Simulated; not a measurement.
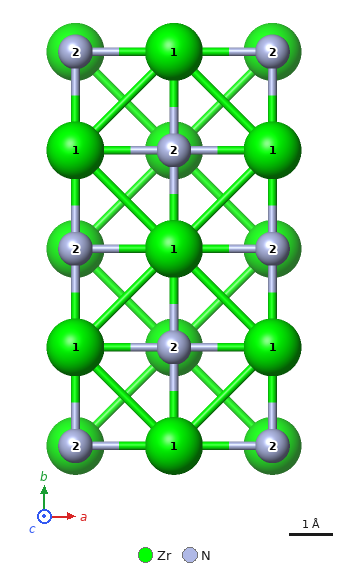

Crystalline ZrN (set up in Fm-3m) (coarse preliminary run), before the relaxation. The picture is a ball-and-stick view of the conventional cell (4 times the calculation's cell), repeated 1 × 2 × 1 with one cell outlined, seen along the c axis. Lengths and directions refer to the drawn axes.

The calculation used DFT PBE+D3(BJ), scalar-relativistic, plane waves, PAW.

Input
```yaml
crystal:
  lattice:
    - [0.0, 2.29426551, 2.29426551]
    - [2.29426551, 0.0, 2.29426551]
    - [2.29426551, 2.29426551, 0.0]
  atoms:
    - { symbol: Zr, position: [0.5, 0.5, 0.5] }
    - { symbol: "N", position: [0.0, 0.0, 0.0] }
basis:
  ecutwfc: 420
kpoints:
  mp_grid: { grid: [6, 6, 6] }
hamiltonian:
  xc: pbe
  dispersion: d3bj
scf:
  occupations: { method: gaussian, width: 0.1 }
  lower_state_search: "off"
output:
  forces: true
  stress: true
  eigenvalues: true
relax:
  adjacent_minimum: "off"
  f_tol: 0.04
  max_steps: 70
  cell: { stress_tol: 0.4 }
```

Command:
```bash
dft run input.yaml --threads 1 --pin off --max-ram 2048MiB --backend cpu --events-out ev --progress --plain --runs-dir out
```

Q: Where does the relaxation end?

A: The energy falls by 3.9 meV per atom in 2 accepted moves (3 points after the start). All forces vanish by symmetry, so only the cell relaxes. The pressure goes from −5.09 to −0.17 GPa. The SCF was repeated once at an unchanged geometry on a basis and grid sized afresh for the cell, which shifted the energy by 0.5 meV per atom at most. The atoms keep their places relative to the cell (all moves are under 0.005 Å). The drawn cell changes as follows: a = b = c 4.589 → 4.559 Å (−0.6 %); the volume changes by −1.9 %. Near-neighbour distances that change, for instance: Zr1–Zr1 3.245 → 3.224 Å, Zr1–N2 2.294 → 2.279 Å. The space group stays Fm-3m (No. 225). The run took 2.9 s on 1 thread of Intel(R) Xeon(R) Platinum 8488C (Sapphire Rapids), on a shared host, peak memory 0.34 GiB.
